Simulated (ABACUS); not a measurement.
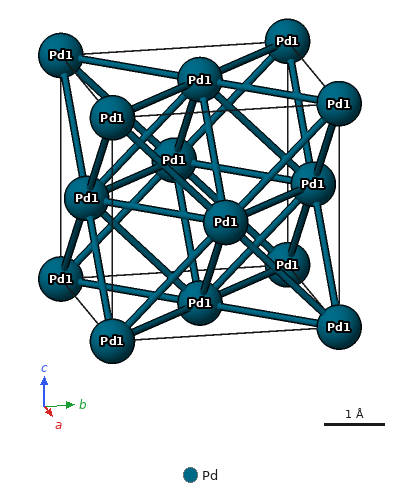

Figure 1. The structure as given in the input (ball-and-stick view of the cell 4 times as large as that of the calculation, set on its symmetry axes, seen slightly off an axis; atoms are numbered from 1 in the order of the input). Near neighbours in the crystal (not all of them lie inside the picture): Pd has 12 Pd at 2.75 Å.

Electronic-structure run, with input and output: Pd (part 1 of 3)

The run: band-structure run of Pd (Fm-3m, 1 atom in the cell). Method and program: Kohn-Sham DFT of a periodic cell, r2SCAN, SG15 ONCV 1.2 PBE, no spin polarisation (ABACUS 3.10.1).

The structure derives from an entry of the Crystallography Open Database.

## The program's output
```
ABACUS v3.10.1

               Atomic-orbital Based Ab-initio Computation at UStc

 ------------------------------------------------------------------------------------

 READING GENERAL INFORMATION
                           global_out_dir = OUT.Pd/
                           global_in_card = INPUT
                               pseudo_dir = ./
                              orbital_dir = ./
                                    DSIZE = 4
                                    GSIZE = 1

 READING UNITCELL INFORMATION
                                    ntype = 1
                  lattice constant (Bohr) = 1.88973
              lattice constant (Angstrom) = 1

 READING ATOM TYPE 1
                               atom label = Pd
                      L=0, number of zeta = 2
                      L=1, number of zeta = 2
                      L=2, number of zeta = 2
                      L=3, number of zeta = 1
             number of atom for this type = 1

                        TOTAL ATOM NUMBER = 1
DIRECT COORDINATES
    atom                   x                   y                   z     mag                  vx                  vy                  vz
taud_Pd1            0.0000000000        0.0000000000        0.0000000000  0.0000        0.0000000000        0.0000000000        0.0000000000

                          Volume (Bohr^3) = 99.5382
                             Volume (A^3) = 14.75

 Lattice vectors: (Cartesian coordinate: in unit of a_0)
                   +0             +1.9465             +1.9465
              +1.9465                  +0             +1.9465
              +1.9465             +1.9465                  +0
 Reciprocal vectors: (Cartesian coordinate: in unit of 2 pi/a_0)
            -0.256871           +0.256871           +0.256871
            +0.256871           -0.256871           +0.256871
            +0.256871           +0.256871           -0.256871
 The esolver type has been set to : ksdft_lcao

                PAO radial cut off (Bohr) = 10

 Read in pseudopotential file is Pd_ONCV_PBE-1.2.upf
                     pseudopotential type = NC
          exchange-correlation functional = PBE
                 nonlocal core correction = 0
                        valence electrons = 18
                                     lmax = 2
                           number of zeta = 0
                     number of projectors = 6
                           L of projector = 0
                           L of projector = 0
                           L of projector = 1
                           L of projector = 1
                           L of projector = 2
                           L of projector = 2
 XC functional updated to : MGGA_X_R2SCAN+MGGA_C_R2SCAN
          exchange-correlation functional = MGGA_X_R2SCAN+MGGA_C_R2SCAN
     initial pseudo atomic orbital number = 0

 SETUP THE ELECTRONS NUMBER
            electron number of element Pd = 18
      total electron number of element Pd = 18
            AUTOSET number of electrons:  = 18
                           occupied bands = 9
                                   NLOCAL = 25
                                   NBANDS = 19
                                   NBANDS = 19
                                   NLOCAL = 25

%%%%%%%%%%%%%%%%%%%%%%%%%%%%%%%%%%%%%%%%%%%%%%%%%%%%%%%%%%%%%%%%%%%%%%%%%%%%%%%%%%%%%%%%%%%%%%%%%%%%%%%%%%
 Warning: the number of valence electrons in pseudopotential > 10 for Pd: [Kr] 4d10
 Pseudopotentials with additional electrons can yield (more) accurate outcomes, but may be less efficient.
 If you're confident that your chosen pseudopotential is appropriate, you can safely ignore this warning.
%%%%%%%%%%%%%%%%%%%%%%%%%%%%%%%%%%%%%%%%%%%%%%%%%%%%%%%%%%%%%%%%%%%%%%%%%%%%%%%%%%%%%%%%%%%%%%%%%%%%%%%%%%

 SETUP THE PLANE WAVE BASIS
 energy cutoff for charge/potential (unit:Ry) = 400
            fft grid for charge/potential = [ 36, 36, 36 ]
                        fft grid division = [ 3, 3, 3 ]
        big fft grid for charge/potential = [ 12, 12, 12 ]
                                     nbxx = 432
                                     nrxx = 11664

 SETUP PLANE WAVES FOR CHARGE/POTENTIAL
                    number of plane waves = 13539
                         number of sticks = 745

 PARALLEL PW FOR CHARGE/POTENTIAL
     PROC   COLUMNS(POT)             PW
        1            186           3384
        2            187           3388
        3            186           3384
        4            186           3383
 --------------- sum -------------------
        4            745          13539
                            number of |g| = 184
                                  max |g| = 36.1586
                                  min |g| = 0.197949

----------- Double Check Mixing Parameters Begin ------------
mixing_type: broyden
mixing_beta: 0.7
mixing_gg0: 1
mixing_gg0_min: 0.1
mixing_ndim: 8
----------- Double Check Mixing Parameters End ------------

 LATTICE VECTORS: (CARTESIAN COORDINATE: IN UNIT OF A0)
                   +0             +1.9465             +1.9465
              +1.9465                  +0             +1.9465
              +1.9465             +1.9465                  +0
                       right hand lattice = 1
                                   NORM_A = 2.75277
                                   NORM_B = 2.75277
                                   NORM_C = 2.75277
                           ALPHA (DEGREE) = 60
                           BETA  (DEGREE) = 60
                           GAMMA (DEGREE) = 60

 The lattice vectors have been changed (STRU_SIMPLE.cif)

(for optimal symmetric configuration:)
                             BRAVAIS TYPE = 3
                     BRAVAIS LATTICE NAME = 03. Cubic F (face-centered)
                                    ibrav = 3
                                    IBRAV = 3
                                  BRAVAIS = FACE CENTERED CUBIC
                       LATTICE CONSTANT A = 3.893
Original cell was already a primitive cell.
                        ROTATION MATRICES = 48
              PURE POINT GROUP OPERATIONS = 48
                   SPACE GROUP OPERATIONS = 48
                              POINT GROUP = O_h
               POINT GROUP IN SPACE GROUP = O_h

 SETUP K-POINTS
                                    nspin = 1
                   Input type of k points = Monkhorst-Pack(Gamma)
                                   nkstot = 729
                       right hand lattice = 1
(for reciprocal lattice: )
                             BRAVAIS TYPE = 2
                     BRAVAIS LATTICE NAME = 02. Cubic I (body-centered)
                                    ibrav = 2
                       right hand lattice = 1
(for k-lattice: )
                             BRAVAIS TYPE = 2
                     BRAVAIS LATTICE NAME = 02. Cubic I (body-centered)
                                    ibrav = 2
                       right hand lattice = 1
                        ROTATION MATRICES = 48
                               nkstot_ibz = 35
K-POINTS REDUCTION ACCORDING TO SYMMETRY
     IBZ    DIRECT_X    DIRECT_Y    DIRECT_Z  WEIGHT  ibz2bz
       1  0.00000000  0.00000000  0.00000000  0.0014       0
       2  0.11111111  0.11111111  0.11111111  0.0110       1
       3  0.22222222  0.22222222  0.22222222  0.0110       2
       4  0.33333333  0.33333333  0.33333333  0.0110       3
       5  0.44444444  0.44444444  0.44444444  0.0110       4
       6  0.11111111  0.11111111  0.00000000  0.0082      10
       7  0.22222222  0.22222222  0.11111111  0.0329      11
       8  0.33333333  0.33333333  0.22222222  0.0329      12
       9  0.44444444  0.44444444  0.33333333  0.0329      13
      10 -0.44444444  0.44444444  0.44444444  0.0329      14
      11  0.44444444  0.33333333  0.33333333  0.0329      15
      12  0.22222222  0.22222222  0.33333333  0.0329      16
      13  0.22222222  0.11111111  0.11111111  0.0165      17
      14  0.22222222  0.22222222  0.00000000  0.0082      20
      15  0.33333333  0.11111111  0.33333333  0.0329      21
      16  0.44444444  0.44444444  0.22222222  0.0329      22
      17 -0.33333333  0.44444444  0.44444444  0.0329      23
      18 -0.44444444  0.33333333  0.33333333  0.0329      24
      19  0.44444444  0.22222222  0.22222222  0.0165      25
      20  0.33333333  0.33333333  0.00000000  0.0082      30
      21  0.44444444  0.44444444  0.11111111  0.0329      31
      22 -0.22222222  0.44444444  0.44444444  0.0329      32
      23 -0.33333333  0.33333333  0.33333333  0.0165      33
      24  0.44444444  0.44444444  0.00000000  0.0082      40
      25 -0.11111111  0.44444444  0.44444444  0.0165      41
      26  0.33333333  0.11111111  0.22222222  0.0329     102
      27  0.44444444  0.33333333  0.22222222  0.0658     103
      28 -0.44444444  0.44444444  0.33333333  0.0658     104
      29  0.44444444  0.33333333  0.11111111  0.0329     112
      30 -0.44444444  0.44444444  0.22222222  0.0658     113
[... 5 further k points ...]

                               nkstot now = 35
[... K-POINTS DIRECT COORDINATES: 35 rows ...]

           k-point number in this process = 35
       minimum distributed K point number = 35
[... stars of the k points ...]

[... K-POINTS CARTESIAN COORDINATES: 35 rows ...]

[... K-POINTS DIRECT COORDINATES: 35 rows ...]

 SETUP PLANE WAVES FOR WAVE FUNCTIONS
     energy cutoff for wavefunc (unit:Ry) = 100
              fft grid for wave functions = [ 36, 36, 36 ]
                    number of plane waves = 2421
                         number of sticks = 241

 PARALLEL PW FOR WAVE FUNCTIONS
     PROC   COLUMNS(POT)             PW
        1             60            605
        2             60            605
        3             60            605
        4             61            606
 --------------- sum -------------------
        4            241           2421

 SET NONLOCAL PSEUDOPOTENTIAL PROJECTORS
 max number of nonlocal projetors among all species is 6

 -------------------------------------------
 SELF-CONSISTENT
 -------------------------------------------

 SETUP SEARCHING RADIUS FOR PROGRAM TO SEARCH ADJACENT ATOMS
                  longest orb rcut (Bohr) = 7
   longest nonlocal projector rcut (Bohr) = 2.5
                     search radius (Bohr) = 19
              searching radius is (Bohr)) = 19
         searching radius unit is (Bohr)) = 1.89
                         PeriodicBoundary = 1
                        Radius(unit:lat0) = 10.1
                                   glayer = [ 6, 6, 6 ]
                             glayer_minus = [ 5, 5, 5 ]

Find the coordinate range of the input atom(unit:lat0).
                                  min_tau = [ -19.5, -19.5, -19.5 ]
                                  max_tau = [ 19.5, 19.5, 19.5 ]
                                BoxNumber = [ 11, 11, 11 ]

 SETUP EXTENDED REAL SPACE GRID FOR GRID INTEGRATION
                          real space grid = [ 36, 36, 36 ]
                 big cell numbers in grid = [ 12, 12, 12 ]
             meshcell numbers in big cell = [ 3, 3, 3 ]
                        extended fft grid = [ 20, 20, 20 ]
                dimension of extened grid = [ 53, 53, 53 ]
                            UnitCellTotal = 125
              Atom number in sub-FFT-grid = 1
    Local orbitals number in sub-FFT-grid = 25
                                ParaV.nnr = 42081
                                 init_chg = atomic

 LCAO ALGORITHM --------------- ION=   1  ELEC=   1--------------------------------

 Density error is 0.0354065723736
----------------------------------------------------------
     Energy           Rydberg                 eV
----------------------------------------------------------
 E_KohnSham     -253.3168790873      -3446.5529551637
 E_Harris       -251.6004022486      -3423.1990896725
 E_Fermi        1.4292362530         19.4457568290
----------------------------------------------------------

 LCAO ALGORITHM --------------- ION=   1  ELEC=   2--------------------------------

 Density error is 0.0118563565637
----------------------------------------------------------
     Energy           Rydberg                 eV
----------------------------------------------------------
 E_KohnSham     -253.3382039428      -3446.8430947076
 E_Harris       -253.7169195893      -3451.9957854226
 E_Fermi        1.4882868780         20.2491817990
----------------------------------------------------------

 LCAO ALGORITHM --------------- ION=   1  ELEC=   3--------------------------------

 Density error is 0.00726559051323
----------------------------------------------------------
     Energy           Rydberg                 eV
----------------------------------------------------------
 E_KohnSham     -253.3419966773      -3446.8946975086
 E_Harris       -252.9231365062      -3441.1958125165
 E_Fermi        1.4721657574         20.0298427018
----------------------------------------------------------

 LCAO ALGORITHM --------------- ION=   1  ELEC=   4--------------------------------

 Density error is 0.000721254490384
----------------------------------------------------------
     Energy           Rydberg                 eV
----------------------------------------------------------
 E_KohnSham     -253.3421473972      -3446.8967481572
 E_Harris       -253.2895764458      -3446.1814836694
 E_Fermi        1.4841175392         20.1924550353
----------------------------------------------------------

 LCAO ALGORITHM --------------- ION=   1  ELEC=   5--------------------------------

 Density error is 0.000382987913859
----------------------------------------------------------
     Energy           Rydberg                 eV
----------------------------------------------------------
 E_KohnSham     -253.3421563720      -3446.8968702666
 E_Harris       -253.3685947157      -3447.2565823865
 E_Fermi        1.4854959256         20.2112089440
----------------------------------------------------------

 LCAO ALGORITHM --------------- ION=   1  ELEC=   6--------------------------------

 Density error is 1.79821209385e-05
----------------------------------------------------------
     Energy           Rydberg                 eV
----------------------------------------------------------
 E_KohnSham     -253.3421574360      -3446.8968847427
 E_Harris       -253.3426632917      -3446.9037672631
 E_Fermi        1.4849996836         20.2044572253
----------------------------------------------------------

 LCAO ALGORITHM --------------- ION=   1  ELEC=   7--------------------------------

 Density error is 8.94162777847e-06
----------------------------------------------------------
     Energy           Rydberg                 eV
----------------------------------------------------------
 E_KohnSham     -253.3421574360      -3446.8968847428
 E_Harris       -253.3415162458      -3446.8881609026
 E_Fermi        1.4849586433         20.2038988434
----------------------------------------------------------

 LCAO ALGORITHM --------------- ION=   1  ELEC=   8--------------------------------

 Density error is 1.50318551743e-07
----------------------------------------------------------
     Energy           Rydberg                 eV
----------------------------------------------------------
 E_KohnSham     -253.3421574365      -3446.8968847494
 E_Harris       -253.3421609293      -3446.8969322718
 E_Fermi        1.4849742638         20.2041113716
----------------------------------------------------------

 LCAO ALGORITHM --------------- ION=   1  ELEC=   9--------------------------------

 Density error is 2.35646637453e-07
----------------------------------------------------------
     Energy           Rydberg                 eV
----------------------------------------------------------
 E_KohnSham     -253.3421574364      -3446.8968847485
 E_Harris       -253.3421412139      -3446.8966640292
 E_Fermi        1.4849737609         20.2041045286
----------------------------------------------------------

 LCAO ALGORITHM --------------- ION=   1  ELEC=  10--------------------------------

 Density error is 3.12958664444e-08
----------------------------------------------------------
     Energy           Rydberg                 eV
----------------------------------------------------------
 E_KohnSham     -253.3421574364      -3446.8968847483
 E_KS(sigma->0) -253.3414327788      -3446.8870252755
 E_Harris       -253.3421596831      -3446.8969153159
 E_band         -10.6664073101       -145.1239166066
 E_one_elec     -76.5229974315       -1041.1487931076
 E_Hartree      50.0778204402        681.3437014080
 E_xc           -24.9714968294       -339.7546444682
 E_Ewald        -201.9240343005      -2747.3174296348
 E_entropy(-TS) -0.0014493153        -0.0197189457
 E_descf        0.0000000000         0.0000000000
 E_exx          0.0000000000         0.0000000000
 E_Fermi        1.4849741687         20.2041100773
----------------------------------------------------------

 charge density convergence is achieved
 final etot is -3446.8968847 eV
 EFERMI = 20.204110077 eV
The vacuum level is 20.446651539 eV
```
